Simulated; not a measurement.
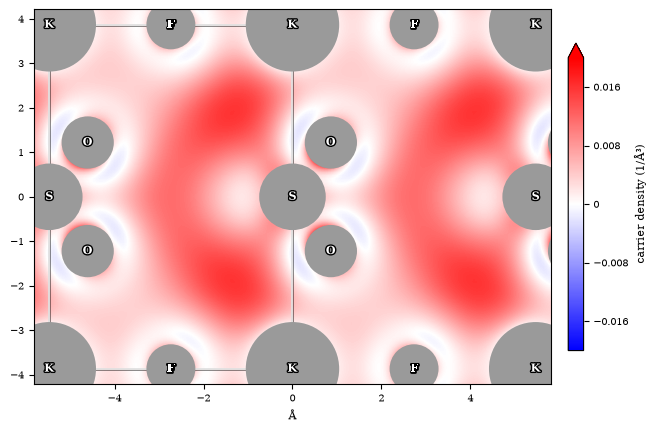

Figure 1: K₃SO₄F. Where the extra electron sits when 1 electron is added to the 9-atom cell of the calculation (uniform compensating background, atoms fixed); the change of density for each carrier, counted positive where the carrier is: a map on the (011̄) plane of the conventional cell, with grey discs over the atomic cores. Cores are masked to 1.0 Å (K), 0.7 Å (S), 0.6 Å (O) and 0.6 Å (F).

Space group P-43m. The cell comes from a database of computed structures, not from a measurement.

Method: DFT PBEsol, scalar-relativistic, plane waves, PAW.

The plotted fields are those of the smooth pseudo-waves, so they aren't physical inside the PAW spheres.

Question: Describe the change of density.

Answer: Summed over atomic cells sized by the Bader volumes, the added electron divides as K about 45 %, O about 45 %, F about 10 % and S little; these cells fill 40 % (K), under 10 % (S), 45 % (O) and 10 % (F) of the volume, so no element is strongly preferred.
Over the whole cell, outside the cores, it is densest 2.3 Å from an oxygen nucleus and 2.3 Å from a potassium one.
The counter-flow of charge adds up to under 0.1 e for each carrier.
These are shares of the net change, screening included; the states that take the carrier can be more concentrated.
This is very heavy doping, far beyond the dilute limit.

Of two timed runs behind this (inputs of 9 atoms), the shorter took 1.7 min of wall time and the longer 2.2 min, on 2 threads of Intel Xeon at 2.5 GHz (Skylake/Cascade Lake). Launch command: `dft run input.yaml --threads 2 --pin off --max-ram 4096MiB --backend cpu --events-out ev --progress --plain --runs-dir out`. The hosts were shared with other jobs. The program was a development build.
